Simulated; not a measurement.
Mn2Sn: geometry relaxation (part 3 of 3)

Mn2Sn (P6₃/mmc, 6 atoms in the cell); DFT PBE, scalar-relativistic, plane waves, PAW, spin-polarised; cutoff 420 eV, 12×12×8 k-mesh, Gaussian smearing of 0.1 eV, collinear spins. The structure derives from an entry of the Crystallography Open Database.

Geometry of the input (Å; fractional positions):
```
4.3800  0.0000  0.0000
-2.1900  3.7932  0.0000
0.0000  0.0000  5.5000
Mn 0.0000  0.0000  0.0000
Mn 0.0000  0.0000  0.5000
Mn 0.3333  0.6667  0.7500
Mn 0.6667  0.3333  0.2500
Sn 0.3333  0.6667  0.2500
Sn 0.6667  0.3333  0.7500
```

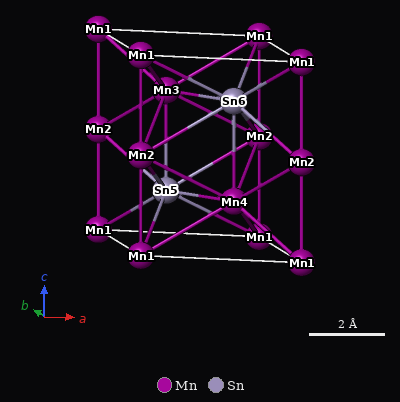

**Figure 1.** The geometry at step 3 of the log (ball-and-stick view of the cell of the calculation, seen slightly off an axis; atoms are numbered from 1 in the order of the input).

Log, continued
```
SCF iter   1: F=—  HF=-27642.614877 eV  |F-HF|=—  |Δ(HF+E_count)|=         —  Δρ=6.77e-5 (↑3.96e-5 ↓6.77e-5)  dr2=1.82e-6  dr2_m=7.31e-7  M=12.189 μB ∫|m|=13.002 μB  β_m=0.65  ethr=1.08e-8  ⟨swp⟩=3.8  Hψ=81631  notcnv=0
spin=Collinear: Kerker preconditioning applied to the charge; magnetization (m = ρ↑ − ρ↓) channel mixes plain (no charge-response kernel on spin).
SCF iter   2: F=—  HF=-27642.614878 eV  |F-HF|=—  |Δ(HF+E_count)|=   1.65e-6  Δρ=2.67e-5 (↑2.08e-5 ↓2.67e-5)  dr2=4.17e-7  dr2_m=1.89e-7  M=12.190 μB ∫|m|=13.002 μB  β_m=0.65  ethr=2.07e-9  ⟨swp⟩=2.6  Hψ=19687  notcnv=0
SCF iter   3: F=—  HF=-27642.614879 eV  |F-HF|=—  |Δ(HF+E_count)|=   3.93e-7  Δρ=8.74e-6 (↑8.74e-6 ↓5.93e-6)  dr2=1.23e-7  dr2_m=4.01e-9  M=12.190 μB ∫|m|=13.002 μB  β_m=0.59  ethr=4.74e-10  ⟨swp⟩=2.0  Hψ=15926  notcnv=0
SCF iter   4: F=—  HF=-27642.614879 eV  |F-HF|=—  |Δ(HF+E_count)|=   1.20e-7  Δρ=4.95e-6 (↑2.04e-6 ↓4.95e-6)  dr2=2.32e-8  dr2_m=5.76e-9  M=12.190 μB ∫|m|=13.002 μB  β_m=0.80  ethr=1.40e-10  ⟨swp⟩=2.5  Hψ=16973  notcnv=0
SCF iter   5: F=—  HF=-27642.614879 eV  |F-HF|=—  |Δ(HF+E_count)|=   1.49e-7  Δρ=4.24e-6 (↑1.40e-6 ↓4.24e-6)  dr2=2.58e-8  dr2_m=4.38e-9  M=12.190 μB ∫|m|=13.002 μB  β_m=0.90  ethr=2.63e-11  ⟨swp⟩=2.0  Hψ=17018  notcnv=0
SCF iter   6: F=—  HF=-27642.614879 eV  |F-HF|=—  |Δ(HF+E_count)|=   7.22e-8  Δρ=4.28e-6 (↑4.28e-6 ↓1.61e-6)  dr2=1.28e-8  dr2_m=4.53e-9  M=12.190 μB ∫|m|=13.002 μB  β_m=0.95  ethr=2.63e-11  ⟨swp⟩=2.1  Hψ=19897  notcnv=0
SCF iter   7: F=—  HF=-27642.614879 eV  |F-HF|=—  |Δ(HF+E_count)|=   1.74e-9  Δρ=1.05e-6 (↑4.70e-7 ↓1.05e-6)  dr2=2.61e-9  dr2_m=1.24e-10  M=12.190 μB ∫|m|=13.002 μB  β_m=0.97  ethr=1.46e-11  ⟨swp⟩=2.0  Hψ=19809  notcnv=0
SCF iter   8: F=—  HF=-27642.614879 eV  |F-HF|=—  |Δ(HF+E_count)|=  2.33e-10  Δρ=1.18e-6 (↑1.18e-6 ↓5.72e-7)  dr2=6.24e-10  dr2_m=5.31e-10  M=12.190 μB ∫|m|=13.002 μB  β_m=0.87  ethr=2.96e-12  ⟨swp⟩=2.4  Hψ=19389  notcnv=0
SCF iter   9: F=—  HF=-27642.614879 eV  |F-HF|=—  |Δ(HF+E_count)|=  1.93e-10  Δρ=1.22e-7 (↑1.22e-7 ↓5.13e-8)  dr2=1.56e-11  dr2_m=2.03e-12  M=12.190 μB ∫|m|=13.002 μB  β_m=0.90  ethr=1.00e-12  ⟨swp⟩=2.0  Hψ=16800  notcnv=0
SCF iter  10: F=—  HF=-27642.614879 eV  |F-HF|=—  |Δ(HF+E_count)|=  1.09e-11  Δρ=6.65e-8 (↑1.53e-8 ↓6.65e-8)  dr2=5.64e-12  dr2_m=8.65e-13  M=12.190 μB ∫|m|=13.002 μB  β_m=0.95  ethr=1.00e-12  ⟨swp⟩=1.0  Hψ=11590  notcnv=0
SCF iter  11: F=—  HF=-27642.614879 eV  |F-HF|=—  |Δ(HF+E_count)|=  2.91e-11  Δρ=2.94e-8 (↑1.28e-8 ↓2.94e-8)  dr2=2.00e-12  dr2_m=8.11e-14  M=12.190 μB ∫|m|=13.002 μB  β_m=0.98  ethr=1.00e-12  ⟨swp⟩=1.0  Hψ=11590  notcnv=0
SCF iter  12: F=-27642.614879 eV  HF=-27642.614879 eV  |F-HF|=1.46e-11  |Δ(HF+E_count)|=  7.28e-12  Δρ=8.62e-8 (↑3.83e-8 ↓8.62e-8)  dr2=1.94e-11  dr2_m=5.40e-13  M=12.190 μB ∫|m|=13.002 μB  ethr=1.00e-12  ⟨swp⟩=4.0  Hψ=42984  notcnv=0
SCF 5 converged in 12 iterations: F = -27642.614879 eV  dr2 = 1.94e-11
relax step   5: F+E_penalty+E_count = -27642.61487909 eV  Δ(F+E_penalty+E_count) = -2.616e-3 eV  max|allowed force component| = 3.238e-17 eV/Å  Δτ_max = 0.0000 Å  P = +0.001 GPa  Ω = 96.356 Å³  stress off target by 1.26e-2 GPa  SCF on the basis re-selected at this cell (its energy is not comparable with the rows above)  (12 SCF iters)
basis re-selected at this cell: Δ(F+E_penalty+E_count) = -2.616e-3 eV, ΔP = -0.003 GPa vs the last step (what re-selecting the basis moved, of the pressure what is left beyond the Pulay correction that the steps carried, after the strain that the cell walked since its last selection, with what the two solves' SCF thresholds leave and, on support functions, any second-order correction that the steps lacked; it is no measure of the basis error at this ecutwfc). The dense FFT grid was sized anew with the basis: this SCF ran on 32×32×40 points, the steps before it on 30×30×40, so part of this shift can come from that change (see relax.cell in the input reference). This SCF's stress stands 1.26e-2 GPa from its target on what of the cell is left free (relax.cell.stress_tol is 5.00e-2 GPa) and its largest allowed force component is 3.24e-17 eV/Å (relax.f_tol is 5.00e-3 eV/Å): within both
WARN: an SCF from ferrimagnetic starting moments (-3.39, 3.39, 3.09, 3.09, 0.00, 0.00 Bohr magnetons, atom by atom) was not made, by what the run has read of turns of its moments that order reads lower: the deck asks for what bars it, or types moments that do (magnetization.spin_polarized, in the input reference, names some of the keys), or the run goes by scf.lower_state_search: light, the default, which as a rule tries one only behind a close that has lost an order of both signs, or on which an open d or half-filled 4f shell of a PAW file has lost a moment that was set nearer to Hund's than to what is left; or, under a Hubbard U, one that names an f shell that the input leaves bare beside given moments, or a larger moment for a shell of low spin that is given one. standard, with a start from the atoms, tries one behind each close (in a relaxation, ahead of its steps or at their end). To set out from that order, type those moments (crystal.atoms[].spin; where shells were raised to Hund's moment, beside crystal.symmetry.detect: false) under scf.lower_state_search: light. The bands of the close that named these starting moments, or of the one ahead of a search that led to it (under cold or Methfessel-Paxton smearing those of the Gaussian ahead of it) read a cost of -38.14 meV for the turn to them, carried on from a small turn (-38.14 by the pairs of d shells alone)
SCF converged after 12 iterations
Magnetization: 12.1898 μB (50.0949 up, 37.9051 down)
Absolute magnetization: 13.0086 μB (∫|ρ↑−ρ↓|, with the PAW one-centre terms)
Spin contamination: 0.2780 ħ² per cell (⟨S²⟩ above its minimum at these occupations)
Per-site moments (μB) at R_I (Å): [(3.166535522573419, 1.1322829217948394), (3.1665355225734215, 1.1322829217948394), (2.9062902019203025, 1.0721509932878817), (2.9062902019203043, 1.0721509932878817), (-0.08495348074221243, 1.0721509932878817), (-0.08495348074221185, 1.0721509932878817)]
Free energy (F): -27642.614879 eV
Harris-Foulkes:  -27642.614879 eV  (|F-HF|=1.46e-11)
Internal energy: -27642.598148 eV  (E = F + TS)
E sigma→0 (E₀):  -27642.606514 eV
Entropy (-TS):   -0.016731 eV (-2.788 meV/atom)
Fermi energy:    15.497267 eV
--- Per-component energies (eV) ---
  E_band       = -941.901183
  E_kinetic    = 1598.742934
  E_local      = -8898.343313  (includes V_loc(G=0)·N_el)
  E_nonlocal   = 924.671226
  E_hartree    = 4073.924373
  E_xc         = -1216.679453
  E_vxc        = -770.794779  (∫ρ·V_xc dr)
  E_paw        = -13496.725589  (= ΣΔE_a)
  E_vpaw       = -1944.025817  (= ΣTr[D̂ρ^β])
  E_aug_tail   = -0.000040  (compensation charges beyond the density's cutoff)
  E_ewald      = -10628.188286
  E_smearing   = -0.016731  (= −TS)
  E_closure    = -0.000000  (closes the sum)
  Σ components = -27642.614879   (vs F -27642.614879, Δ=0.00e0)
--- Forces (eV/Å), atoms counted from 1 ---
  atom   1  Mn     0.00000000     0.00000000    -0.00000000
  atom   2  Mn     0.00000000    -0.00000000     0.00000000
  atom   3  Mn     0.00000000     0.00000000     0.00000000
  atom   4  Mn    -0.00000000    -0.00000000     0.00000000
  atom   5  Sn     0.00000000     0.00000000     0.00000000
  atom   6  Sn    -0.00000000    -0.00000000     0.00000000
  max |Σ_I F_I| component: 2.78e-17 eV/Å
--- Stress (GPa, compression-positive) ---
        0.008243       0.000000       0.000000
        0.000000       0.008243       0.000000
        0.000000       0.000000      -0.012647
  P = ⅓ Tr σ = 0.0013 GPa (0.013 kbar)
--- Band table (eV; the first three rows and the last of 190) ---
  k-point 0 ↑: bands = ["-64.9643", "-64.9478", "-64.9354", "-64.9333", "-33.8614", "-33.8575", "-33.7776", "-33.7367", "-33.7367", "-33.7109", "-33.7109", "-33.6402", "-33.6402", "-33.6361", "-33.6263", "-33.6263", "-5.8536", "-5.8370", "-5.7994", "-5.7994", "-5.7759", "-5.7759", "-5.7747", "-5.7747", "-5.7398", "-5.7398", "4.6329", "8.1806", "10.3136", "11.2511", "11.2511", "12.1619", "12.3598", "12.3598", "12.3919", "12.3919", "12.7655", "12.7655", "13.5798", "13.5798", "13.8210", "14.1364", "14.1364", "14.2307", "14.2307", "14.5555", "14.8282", "14.8282", "15.5181", "17.2383", "17.8390", "17.8390", "17.9777", "17.9777", "18.3483", "18.8578", "19.5504", "19.5504", "22.3302", "22.3302", "22.5203"]
  k-point 1 ↑: bands = ["-64.9638", "-64.9485", "-64.9353", "-64.9333", "-33.8614", "-33.8577", "-33.7722", "-33.7358", "-33.7358", "-33.7121", "-33.7121", "-33.6415", "-33.6395", "-33.6395", "-33.6267", "-33.6267", "-5.8516", "-5.8361", "-5.7996", "-5.7996", "-5.7777", "-5.7777", "-5.7723", "-5.7723", "-5.7402", "-5.7402", "4.7146", "7.8814", "10.5359", "11.2670", "11.2670", "12.1492", "12.1492", "12.2013", "12.5689", "12.5689", "12.7615", "12.7615", "13.6337", "13.6337", "13.7530", "14.1304", "14.1304", "14.2351", "14.2351", "14.5045", "14.7939", "14.7939", "15.7271", "17.2613", "17.8755", "17.8755", "17.8992", "18.0712", "18.0712", "19.2797", "19.4319", "19.4319", "21.8347", "21.8347", "22.1337"]
  k-point 2 ↑: bands = ["-64.9621", "-64.9506", "-64.9348", "-64.9334", "-33.8612", "-33.8583", "-33.7569", "-33.7333", "-33.7333", "-33.7152", "-33.7152", "-33.6568", "-33.6376", "-33.6376", "-33.6279", "-33.6279", "-5.8463", "-5.8345", "-5.7991", "-5.7991", "-5.7821", "-5.7821", "-5.7661", "-5.7661", "-5.7418", "-5.7418", "4.9574", "7.2410", "10.9848", "11.3165", "11.3165", "11.9191", "11.9191", "12.2740", "12.7023", "12.7023", "12.7594", "12.7594", "13.5974", "13.7700", "13.7700", "14.1149", "14.1149", "14.2516", "14.2516", "14.3201", "14.6968", "14.6968", "16.2549", "17.3809", "17.4395", "17.9861", "17.9861", "18.3427", "18.3427", "19.1459", "19.1459", "19.7440", "20.9855", "20.9855", "21.5058"]
  k-point 94 ↓: bands = ["-61.7777", "-61.7777", "-61.5258", "-61.5258", "-30.6297", "-30.6297", "-30.6176", "-30.6176", "-30.6165", "-30.6165", "-30.3587", "-30.3587", "-30.3510", "-30.3510", "-30.3405", "-30.3405", "-5.8573", "-5.8573", "-5.8155", "-5.8155", "-5.8059", "-5.8059", "-5.8039", "-5.8039", "-5.8032", "-5.8032", "7.5314", "7.5314", "10.4290", "10.4290", "11.2790", "11.2790", "13.9256", "13.9256", "15.1499", "15.1499", "15.2139", "15.2139", "15.7124", "15.7124", "16.0971", "16.0971", "16.8047", "16.8047", "17.0281", "17.0281", "17.1571", "17.1571", "17.2634", "17.2634", "17.9357", "17.9357", "21.7793", "21.7793", "21.8772", "21.8772", "22.9904", "22.9904", "23.6041", "23.6041", "24.5031"]
--- Relaxed structure (4 steps of the walk, 4 accepted, 1 SCFs on fresh bases) ---
  F+E_penalty+E_count = -27642.61487909 eV   max|allowed force component| = 3.238e-17 eV/Å   (the final SCF, on the basis selected at the relaxed cell)
  cell:  # Å, volume = 96.3556 Å³
    - [4.5018666515395145, -2.967070970386177e-11, 0.0]
    - [-2.2509333257440614, 3.8987308846980415, 0.0]
    - [0.0, 0.0, 5.489856590520434]
  atoms:
    - { symbol: Mn, position: [-5.1712632145232025e-34, -3.7335158600044293e-34, 0.0] }
    - { symbol: Mn, position: [6.57978662899263e-34, 1.0053299111090208e-34, 0.49999999999999994] }
    - { symbol: Mn, position: [0.33333333333333326, 0.6666666666666666, 0.7499999999999999] }
    - { symbol: Mn, position: [0.6666666666666666, 0.33333333333333326, 0.24999999999999997] }
    - { symbol: Sn, position: [0.33333333333333326, 0.6666666666666666, 0.24999999999999997] }
    - { symbol: Sn, position: [0.6666666666666666, 0.33333333333333326, 0.7499999999999999] }
--- Löwdin populations: 6 sites ---
  site symbol       q [e]    m [muB]
     0     Mn     14.4949     3.3066
     1     Mn     14.4949     3.3066
     2     Mn     14.5376     3.0997
     3     Mn     14.5376     3.0997
     4     Sn     14.6281    -0.2822
     5     Sn     14.6281    -0.2822
  spilling = 0.007714 (of n_electrons = 88.000000)
```

File populations.tsv
```
# site	symbol	l	j	q_up	q_dn
# orbitals = lowdin
# n_electrons = 88.000000
# spilling = 0.007714
0	Mn	0_3S	-	0.999229	0.999365
0	Mn	0_4S	-	0.297873	0.302268
0	Mn	1_3P	-	2.998375	2.997907
0	Mn	2_3D	-	4.605267	1.294651
1	Mn	0_3S	-	0.999229	0.999365
1	Mn	0_4S	-	0.297873	0.302268
1	Mn	1_3P	-	2.998375	2.997907
1	Mn	2_3D	-	4.605267	1.294651
2	Mn	0_3S	-	0.998661	0.998840
2	Mn	0_4S	-	0.290702	0.253625
2	Mn	1_3P	-	2.996427	2.996396
2	Mn	2_3D	-	4.532822	1.470091
3	Mn	0_3S	-	0.998661	0.998840
3	Mn	0_4S	-	0.290702	0.253625
3	Mn	1_3P	-	2.996427	2.996396
3	Mn	2_3D	-	4.532822	1.470091
4	Sn	0_5S	-	0.716687	0.742179
4	Sn	1_5P	-	1.459585	1.720441
4	Sn	2_4D	-	4.996673	4.992537
5	Sn	0_5S	-	0.716687	0.742179
5	Sn	1_5P	-	1.459585	1.720441
5	Sn	2_4D	-	4.996673	4.992537
```

Trajectory as extended XYZ (Å, eV, eV/Å), 5 frames, from step=1 to step=5
```
6
Lattice="4.3800 0.0000 0.0000 -2.1900 3.7932 0.0000 0.0000 0.0000 5.5000" Properties=species:S:1:pos:R:3:forces:R:3 step=1 energy=-27642.47177 pressure_GPa=6.77
Mn    0.0000    0.0000    0.0000    0.0000   0.0000   0.0000
Mn    0.0000    0.0000    2.7500    0.0000   0.0000   0.0000
Mn    0.0000    2.5288    4.1250    0.0000   0.0000   0.0000
Mn    2.1900    1.2644    1.3750    0.0000   0.0000   0.0000
Sn    0.0000    2.5288    1.3750    0.0000   0.0000   0.0000
Sn    2.1900    1.2644    4.1250    0.0000   0.0000   0.0000
6
Lattice="4.5201 0.0000 0.0000 -2.2601 3.9146 0.0000 0.0000 0.0000 5.4994" Properties=species:S:1:pos:R:3:forces:R:3 step=2 energy=-27642.60858 pressure_GPa=-0.96
Mn    0.0000    0.0000    0.0000    0.0000   0.0000   0.0000
Mn    0.0000    0.0000    2.7497    0.0000   0.0000   0.0000
Mn    0.0000    2.6097    4.1245    0.0000   0.0000   0.0000
Mn    2.2601    1.3049    1.3748    0.0000   0.0000   0.0000
Sn    0.0000    2.6097    1.3748    0.0000   0.0000   0.0000
Sn    2.2601    1.3049    4.1245    0.0000   0.0000   0.0000
6
Lattice="4.5047 0.0000 0.0000 -2.2523 3.9011 0.0000 0.0000 0.0000 5.4926" Properties=species:S:1:pos:R:3:forces:R:3 step=3 energy=-27642.61209 pressure_GPa=-0.17
Mn    0.0000    0.0000    0.0000    0.0000   0.0000   0.0000
Mn    0.0000    0.0000    2.7463    0.0000   0.0000   0.0000
Mn    0.0000    2.6008    4.1194    0.0000   0.0000   0.0000
Mn    2.2523    1.3004    1.3731    0.0000   0.0000   0.0000
Sn    0.0000    2.6008    1.3731    0.0000   0.0000   0.0000
Sn    2.2523    1.3004    4.1194    0.0000   0.0000   0.0000
6
Lattice="4.5019 0.0000 0.0000 -2.2509 3.8987 0.0000 0.0000 0.0000 5.4899" Properties=species:S:1:pos:R:3:forces:R:3 step=4 energy=-27642.61226 pressure_GPa=0.00
Mn    0.0000    0.0000    0.0000    0.0000   0.0000   0.0000
Mn    0.0000    0.0000    2.7449    0.0000   0.0000   0.0000
Mn    0.0000    2.5992    4.1174    0.0000   0.0000   0.0000
Mn    2.2509    1.2996    1.3725    0.0000   0.0000   0.0000
Sn    0.0000    2.5992    1.3725    0.0000   0.0000   0.0000
Sn    2.2509    1.2996    4.1174    0.0000   0.0000   0.0000
6
Lattice="4.5019 0.0000 0.0000 -2.2509 3.8987 0.0000 0.0000 0.0000 5.4899" Properties=species:S:1:pos:R:3:forces:R:3 step=5 energy=-27642.61488 pressure_GPa=0.00
Mn    0.0000    0.0000    0.0000    0.0000   0.0000   0.0000
Mn    0.0000    0.0000    2.7449    0.0000   0.0000   0.0000
Mn    0.0000    2.5992    4.1174    0.0000   0.0000   0.0000
Mn    2.2509    1.2996    1.3725    0.0000   0.0000   0.0000
Sn    0.0000    2.5992    1.3725    0.0000   0.0000   0.0000
Sn    2.2509    1.2996    4.1174    0.0000   0.0000   0.0000
```

Key numbers

| quantity | value |
| --- | --- |
| outcome | converged |
| space group (tolerance 0.01 Å) | P6₃/mmc (194) |
| electrons treated | 88 |
| free energy | −27642.6149 eV |
| Fermi energy | 15.497 eV |
| gap on the k-point mesh | none (metallic) |
| net moment of the cell | 12.19 μB |
| integrated absolute moment | 13.01 μB |
| pressure | 0.00 GPa |
| final volume | 96.36 Å³ |
| largest force (length of the vector) at the end | under 0.001 eV/Å |
| final cell | a = 4.502 Å, b = 4.502 Å, c = 5.490 Å, α = 90.00°, β = 90.00°, γ = 120.00° |
| hardware | 2 threads of Intel Xeon @ 2.50GHz (Skylake/Cascade Lake), 192 GiB of memory available, shared host |
| wall time | 4.9 min (CPU time 9.2 min) |
| peak memory | 1.1 GiB |

Remarks

The electronic state found may not be the lowest one. Warnings of the run: another magnetic order may lie lower.
